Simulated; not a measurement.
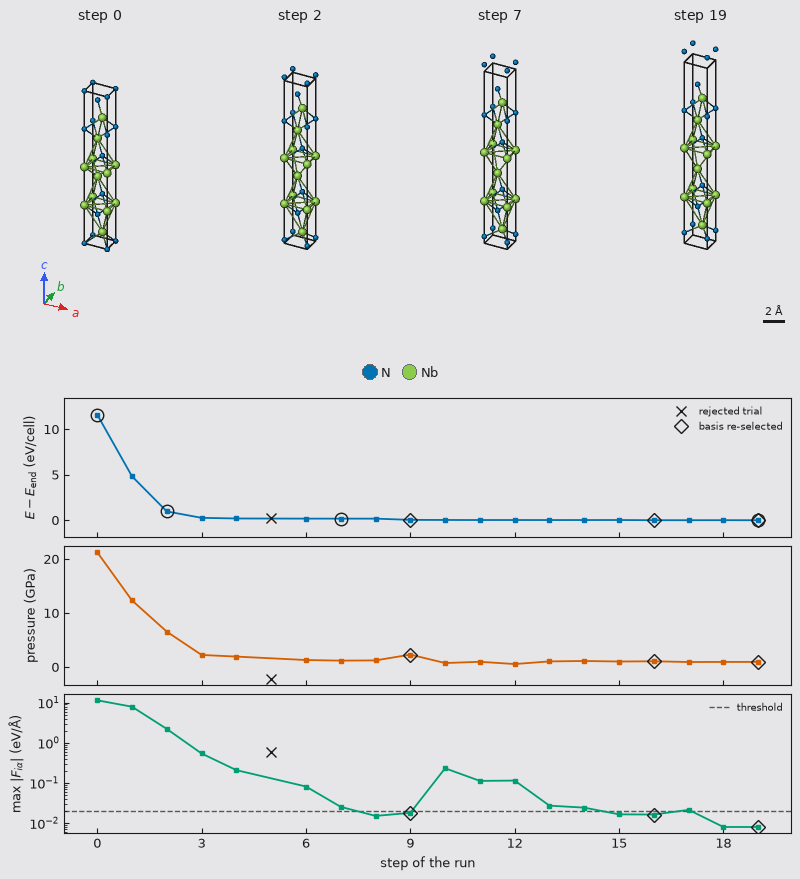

Frames of a relaxation of an interface cell of composition NbN, marked on the history of the run. A ball-and-stick model of the cell of the calculation, seen slightly off an axis.

Case: antiphase boundary on (1 1 1), species swapped.

Computed with an electronic-structure code, DFT PBE, scalar-relativistic, plane waves, PAW. Set-up: plane-wave cutoff 420 eV; k-point mesh 12 × 12 × 3; occupations gaussian; smearing width 0.1 eV; no spin polarisation; cell relaxed at fixed a, b, alpha, beta, gamma; force threshold 0.02 eV/Å; at most 45 steps.

What happens along the run?

The largest moves relative to the cell, 1.07 Å, are those of N atoms. By element the largest moves are N 1.07 Å, Nb 0.46 Å. The drawn cell changes as follows: a = b unchanged at 3.127 Å, c 15.317 → 18.201 Å (+18.8 %); the volume changes by +18.8 %. Among the contacts that change: Nb–Nb 2.211 → 3.035 Å, N–Nb 2.211 → 2.013 Å, Nb–Nb 3.127 → 3.234 Å, N–Nb 2.211 → 2.146 Å. Bond angles that change, for instance: Nb–N–Nb 90.0° → 101.9°, Nb–N–Nb 90.0° → 93.5°, Nb–N–Nb 180.0° → 176.6°. Over 15 accepted moves (19 points after the start) the energy falls by 11.611 eV per cell of the calculation. Largest force component: 11 eV/Å at the start, 0.008 eV/Å at the end. Pressure: 21.28 GPa at the start and 0.96 GPa at the end. The line search rejected the trial step at point 5 of the run, counted from 0. At 3 points the geometry stayed and the basis and grid were re-selected for the new cell (energy shift of 0.135 eV per cell of the calculation at most each time). Energy changes below include the shifts from bases selected anew. From step 0 to 2: Nb atoms move most (0.39 Å), volume +6.7 %, energy −10.644 eV per cell of the calculation. From step 2 to 7: N atoms move most (0.31 Å), volume +5.7 %, energy −0.794 eV per cell of the calculation. From step 7 to 19: N atoms move most (0.35 Å), volume +5.3 %, energy −0.174 eV per cell of the calculation.

| step | E − E(0), meV/atom | largest force component, eV/Å | pressure, GPa | volume, Å³/atom | note |
| --- | --- | --- | --- | --- | --- |
| 0 | 0.00 | 11.4340 | 21.28 | 10.805 |  |
| 1 | -565.33 | 7.9198 | 12.34 | 11.192 |  |
| 2 | -886.97 | 2.2144 | 6.56 | 11.529 |  |
| 3 | -945.85 | 0.5422 | 2.25 | 11.898 |  |
| 4 | -951.67 | 0.2086 | 1.94 | 12.033 |  |
| 5 | -944.76 | 0.5862 | -2.19 | 12.313 | rejected |
| 6 | -953.03 | 0.0816 | 1.31 | 12.146 |  |
| 7 | -953.16 | 0.0254 | 1.20 | 12.189 |  |
| 8 | -953.15 | 0.0151 | 1.24 | 12.209 |  |
| 9 | -964.38 | 0.0180 | 2.31 | 12.209 | same geometry, new basis |
| 10 | -965.31 | 0.2321 | 0.75 | 12.426 |  |
| 11 | -965.95 | 0.1126 | 0.98 | 12.496 |  |
| 12 | -965.85 | 0.1147 | 0.56 | 12.564 |  |
| 13 | -966.09 | 0.0272 | 1.05 | 12.599 |  |
| 14 | -966.00 | 0.0243 | 1.13 | 12.656 |  |
| 15 | -965.85 | 0.0165 | 1.03 | 12.715 |  |
| 16 | -967.51 | 0.0164 | 1.07 | 12.715 | same geometry, new basis |
| 17 | -967.47 | 0.0214 | 0.94 | 12.751 |  |
| 18 | -967.32 | 0.0080 | 0.96 | 12.840 |  |
| 19 | -967.62 | 0.0080 | 0.96 | 12.840 | same geometry, new basis |

A run of the PBE cell relaxation behind this (12 atoms in its input) needed 7.4 min of wall time on 2 threads of Intel Xeon Platinum 8259CL (Skylake/Cascade Lake), with a peak memory of 0.77 GiB. The command was `dft run input.yaml --threads 2 --pin off --max-ram 5120MiB --backend cpu --events-out ev --progress --plain --runs-dir out`. The host was shared, and the program was a development build.
